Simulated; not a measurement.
## A series of single points on SiO2

System: SiO2 (P4₂/mnm, 6 atoms in the cell).
Method: DFT, PBEsol, all-electron LAPW, scalar-relativistic, no spin polarisation.

The 6 runs differ only in the geometry, by a strain of the cell at fixed fractional positions. Against run 4, the strain is εxx = η and εyy = η. The structure derives from an entry of the Crystallography Open Database.

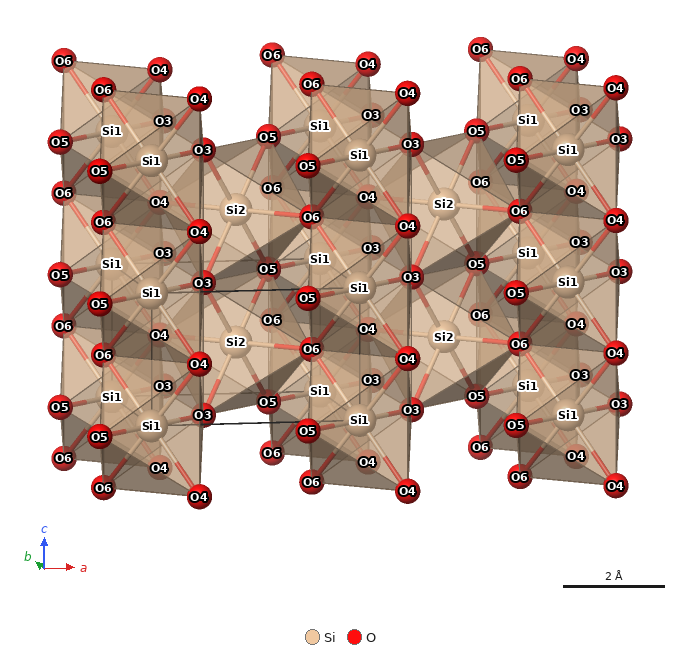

Figure 1. The structure of run 4 (polyhedral view of the cell of the calculation, repeated 2 × 1 × 2, seen slightly off an axis; polyhedra are completed across the faces of the cell; atoms are numbered from 1 in the order of the input).

## Input of run 4
```yaml
crystal:
  lattice:
    - [4.221901, 0.0, 0.0]
    - [0.0, 4.221901, 0.0]
    - [0.0, 0.0, 2.6678]
  atoms:
    - { symbol: Si, position: [0.0, 0.0, 0.0] }
    - { symbol: Si, position: [0.5, 0.5, 0.5] }
    - { symbol: O, position: [0.3067, 0.3067, 0.0] }
    - { symbol: O, position: [0.1933, 0.8067, 0.5] }
    - { symbol: O, position: [0.6933, 0.6933, 0.0] }
    - { symbol: O, position: [0.8067, 0.1933, 0.5] }
kpoints:
  mp_grid: { grid: [6, 6, 9] }
  band_path:
    path:
      - [0.0, 0.0, 0.0]
      - [0.0, 0.5, 0.0]
      - [0.5, 0.5, 0.0]
      - [0.0, 0.0, 0.0]
      - [0.0, 0.0, 0.5]
      - [0.0, 0.5, 0.5]
      - [0.5, 0.5, 0.5]
      - [0.0, 0.0, 0.5]
      - [0.0, 0.5, 0.0]
    npoints: 5
scf:
  occupations: { method: fermi_dirac, width: 0.03 }
hamiltonian:
  xc: pbesol
  pseudopotentials: { kind: all_electron, lapw: { basis_error: 0.001 } }
output:
  forces: true
  stress: true
  eigenvalues: true
```

Command:
```bash
dft run input.yaml --threads 2 --pin off --max-ram 8192MiB --backend cpu --events-out ev --progress --plain --runs-dir out
```

Lattice vectors (Å) and fractional positions of run 4:
```
   4.221901    0.000000    0.000000
   0.000000    4.221901    0.000000
   0.000000    0.000000    2.667800
Si  0.000000  0.000000  0.000000
Si  0.500000  0.500000  0.500000
O   0.306700  0.306700  0.000000
O   0.193300  0.806700  0.500000
O   0.693300  0.693300  0.000000
O   0.806700  0.193300  0.500000
```

Run 2 differs from it as follows:
```diff
-    - [4.221901, 0.0, 0.0]
-    - [0.0, 4.221901, 0.0]
+    - [4.096498, 0.0, 0.0]
+    - [0.0, 4.096498, 0.0]
```

## Results, with one run withheld

```tsv
run	strain parameter η (%)	free energy per atom, from the lowest run given (meV)	pressure (GPa)	gap on the mesh (eV)
1	−3.9604	44.76	25.30	6.27
2	−2.9703	?	?	?
3	−1.9802	7.34	10.35	5.91
4	0.0000	0.00	−1.96	5.27
5	0.9901	6.23	−7.25	4.97
6	1.9802	18.41	−12.02	4.67
```

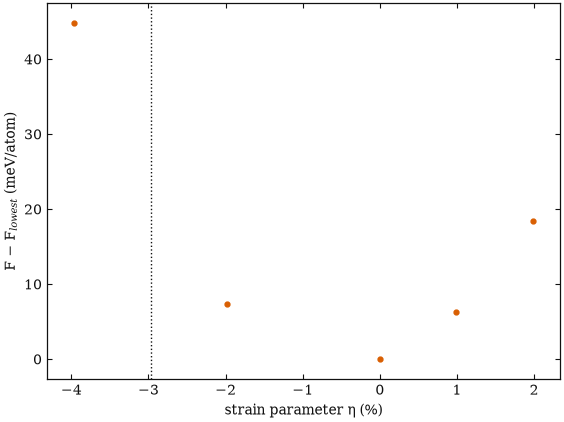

Figure 2. Free energy per atom of the runs given; the dotted line marks run 2.

Estimate the energy of run 2 from the others.

A cubic polynomial in the coordinate, fitted to the 5 runs given, misses them by at most 0.01 meV per atom. With x = η + 0.5941, it reads F = −0.70649 − 0.84868 x + 3.4505 x² − 0.09197 x³ (meV per atom). At run 2 it gives 22.03 meV per atom, and the run itself gives 22.02. The fit has its minimum at η = −0.4705 %. The gap on the mesh goes, without turning, from 6.27 eV in run 1 to 4.67 eV in run 6; run 2 has 6.23 eV. These are gaps of this functional on this mesh, which can miss the band edges; they aren't the measured gap.

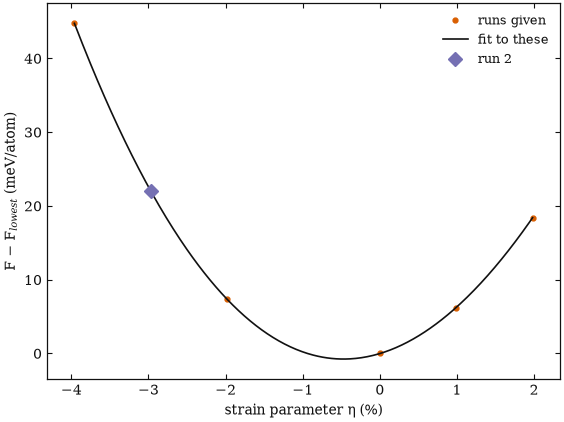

Figure 3. The fit and the withheld run.

## Output, shortened to warnings, some set-up lines, iterations and results (run 2)
```
Basis set: ecut = 468.3259460747987 eV, 1025 PW (Γ), exchange–correlation at level 2
Symmetry: 16 space group operations
k-points: 50 of 324
Initial density: superposition of atomic densities (chi_scale 0.1, normalization cell, long waves kept (reshape's long-wave potential 0.00 eV rms))
[...]
SCF iter   1: F=—  HF=-23933.959588 eV  |F-HF|=—  |Δ(HF+E_count)|=         —  Δρ=1.51e-1  dr2=7.89e0  ethr=1.41e-2  ⟨swp⟩=2.0  Hψ=11748  notcnv=0
SCF iter   2: F=—  HF=-23929.476750 eV  |F-HF|=—  |Δ(HF+E_count)|=    4.48e0  Δρ=3.89e-2  dr2=4.21e-1  ethr=7.52e-4  ⟨swp⟩=2.2  Hψ=8881  notcnv=0  defer=1
SCF iter   3: F=—  HF=-23929.436479 eV  |F-HF|=—  |Δ(HF+E_count)|=         —  Δρ=2.78e-2  dr2=2.53e-1  ethr=7.52e-4  ⟨swp⟩=2.0  Hψ=5151  notcnv=0
SCF iter   4: F=—  HF=-23929.428498 eV  |F-HF|=—  |Δ(HF+E_count)|=   7.98e-3  Δρ=3.32e-3  dr2=3.31e-3  ethr=4.52e-4  ⟨swp⟩=2.0  Hψ=5142  notcnv=0
SCF iter   5: F=—  HF=-23929.429701 eV  |F-HF|=—  |Δ(HF+E_count)|=   1.20e-3  Δρ=4.27e-4  dr2=7.92e-5  ethr=5.90e-6  ⟨swp⟩=2.1  Hψ=4921  notcnv=0  defer=1
SCF iter   6: F=—  HF=-23929.429741 eV  |F-HF|=—  |Δ(HF+E_count)|=   4.07e-5  Δρ=7.27e-5  dr2=2.06e-6  ethr=1.41e-7  ⟨swp⟩=2.9  Hψ=4963  notcnv=0
SCF iter   7: F=—  HF=-23929.429741 eV  |F-HF|=—  |Δ(HF+E_count)|=   6.68e-8  Δρ=1.14e-5  dr2=6.08e-8  ethr=3.68e-9  ⟨swp⟩=3.0  Hψ=5348  notcnv=0
SCF iter   8: F=-23929.429741 eV  HF=-23929.429741 eV  |F-HF|=7.02e-10  |Δ(HF+E_count)|=   7.46e-9  Δρ=4.24e-6  dr2=6.73e-9  ethr=1.09e-10  ⟨swp⟩=2.1  Hψ=4854  notcnv=0
SCF 1 converged in 8 iterations: F = -23929.429741 eV  dr2 = 6.73e-9
NSCF: frozen V_eff on 41 k-points
SCF converged after 8 iterations
Free energy (F): -23929.429741 eV
Harris-Foulkes:  -23929.429741 eV  (|F-HF|=7.02e-10)
Internal energy: -23929.429741 eV  (E = F + TS)
E sigma→0 (E₀):  -23929.429741 eV
Fermi energy:    15.451765 eV
--- Per-component energies (eV) ---
  E_band       = -5225.076508
  E_kinetic    = 23965.872777
  E_xc         = -2025.600145
  E_electrostatic = -45869.702373  (all electrons and nuclei)
  E_smearing   = -0.000000  (= −TS)
  E_closure    = 0.000000  (closes the sum)
  E_atoms      = -23880.500076  (free atoms, spherical and without spin; not in F)
  Σ components = -23929.429741   (vs F -23929.429741, Δ=0.00e0)
  Basis errors (estimates in eV, not in F): energy 4.8e-4 per atom: plane waves 4.4e-4 (2.6e-4 summed), levels above the bands 3.7e-138, relativity 4.9e-8, radial functions 4.2e-5, core shells 8.5e-12; eigenvalues (radial functions only) 2.9e-6; not estimated: angular momenta, meshes, grids; target …
--- Forces (eV/Å), atoms counted from 1 ---
  atom   1  Si     0.00000000    -0.00000000     0.00000000
  atom   2  Si     0.00000000     0.00000000     0.00000000
  atom   3  O     -0.40385033    -0.40385033     0.00000000
  atom   4  O      0.40385033    -0.40385033     0.00000000
  atom   5  O      0.40385033     0.40385033     0.00000000
  atom   6  O     -0.40385033     0.40385033     0.00000000
  max |Σ_I F_I| component: 3.33e-16 eV/Å
--- Stress (GPa, compression-positive) ---
       19.568350       0.000000       0.000000
        0.000000      19.568350       0.000000
        0.000000       0.000000      13.258026
  P = ⅓ Tr σ = 17.4649 GPa (174.649 kbar)
```

Timing: 6 timed runs behind this (inputs of 6 atoms) needed 16 to 21 s of wall time each (median 18 s), on 2 threads of Intel Xeon 6975P-C (Granite Rapids). The hosts were shared, and the program was a development build.
